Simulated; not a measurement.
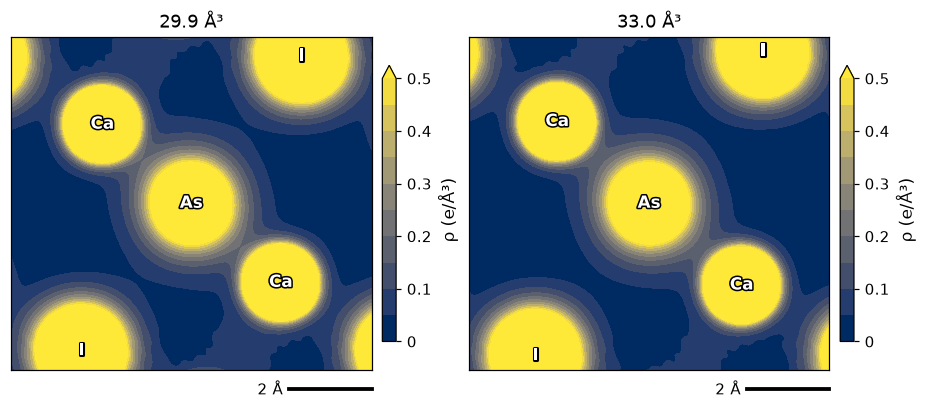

Ca₂AsI. The valence electron density of cells scaled evenly to different volumes (given per atom above each panel), on the (101̄) plane of each (indices in the axes of the cell below), at one length scale and on one colour scale.

Theory: Kohn-Sham DFT of a periodic cell, PBE, built-in PAW.

The density is the valence pseudo-density of a PAW calculation; it isn't the true density close to the nuclei.

The largest cell:

```cif
data_structure
_symmetry_space_group_name_H-M 'P 1'
_symmetry_Int_Tables_number 1
_cell_length_a 4.4832
_cell_length_b 8.0057
_cell_length_c 4.4832
_cell_angle_alpha 106.260
_cell_angle_beta 60.000
_cell_angle_gamma 106.260
_cell_volume 131.87
loop_
_atom_site_label
_atom_site_type_symbol
_atom_site_fract_x
_atom_site_fract_y
_atom_site_fract_z
_atom_site_occupancy
I1 I 0.00000 0.00000 0.00000 1
As1 As 0.50000 0.50000 0.50000 1
Ca1 Ca 0.76870 0.30610 0.76870 1
Ca2 Ca 0.23130 0.69390 0.23130 1
```

| volume (Å³/atom) | Ca–As contact in the plane (Å) | ρ at its midpoint (e/Å³) | pressure (GPa) | gap on the mesh (eV) | 
| --- | --- | --- | --- | --- |
| 29.86 | 2.879 | 0.221 | 1.9 | 1.55 | 
| 31.72 | 2.938 | ? | ? | ? | 
| 32.97 | 2.976 | 0.193 | −1.6 | 1.66 | 

Question: What values belong in the row with question marks?

Answer: Over the known rows ln ρ falls by 1.40 per Å of Ca–As distance (the line through the two), which gives 0.204 e/Å³ at 2.938 Å; the calculation gives 0.203 e/Å³. For the pressure, a straight line in volume between the neighbouring rows gives −0.2 GPa; the calculation gives −0.4. For the gap on the mesh, a straight line in volume between the neighbouring rows gives 1.62 eV; the calculation gives 1.62.

Timing: 3 timed runs behind this (PBE single point; inputs of 4 atoms) needed 5.9 to 7.7 s of wall time each, on 2 threads of Arm Neoverse V2. Launch command: `dft run input.yaml --threads 2 --pin off --max-ram 5120MiB --backend cpu --events-out ev --progress --plain --runs-dir out`. The hosts were shared, so the times are rough. The program was a development build.
